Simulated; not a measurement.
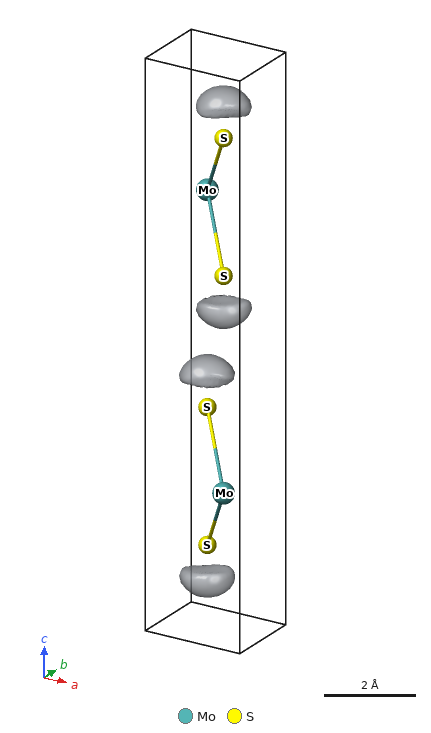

Figure. MoS2. Isosurface of the electron localisation function at 0.9 (grey), seen slightly off an axis. Only the valence region is drawn (cores and ρ < 0.01 e/Å³ removed). Sticks mark near contacts.

Space group P6₃/mmc; a cell that goes back to a database of computed crystals (as listed there, or changed since), not necessarily the ambient phase; computed without spin polarisation.

Method: DFT PBE, scalar-relativistic, plane waves, PAW.

In a PAW calculation such maps are meaningful between the atoms, not at the nuclei.

```
CELL_PARAMETERS angstrom
3.17583 0.00000 0.00000
-1.58792 2.75035 0.00000
0.00000 0.00000 12.99071
ATOMIC_POSITIONS crystal
Mo 0.66667 0.33333 0.25000
Mo 0.33333 0.66667 0.75000
S 0.66667 0.33333 0.62964
S 0.33333 0.66667 0.37036
S 0.66667 0.33333 0.87036
S 0.33333 0.66667 0.12964
```

Question: Describe the localisation domains.

Answer: At this value the surface marks out four lobes on S, pointing away from the bonds (lone pairs), counted in one cell of 6 atoms. Regions shared between cells count once. Profiles from the grid: Mo–S (2.41 Å): the ELF peaks at about 0.85 in the valence shell of S, 0.8 Å from its nucleus, and is about 0.45 at the midpoint.

Question: Does the calculation give a band gap?

Answer: It is gapped, with a Kohn–Sham gap of 1.1 eV on the k-point mesh (the band edges may lie off the mesh, which would make the gap smaller).

Timing: the run behind this (6 atoms in its input) needed 40 s of wall time on one thread of Intel Xeon 6975P-C (Granite Rapids), with a peak memory of 0.51 GiB. Launch command: `dft run input.yaml --threads 1 --pin off --max-ram 2560MiB --backend cpu --events-out ev --progress --plain --runs-dir out`. The host was shared with other jobs. The program was a development build.
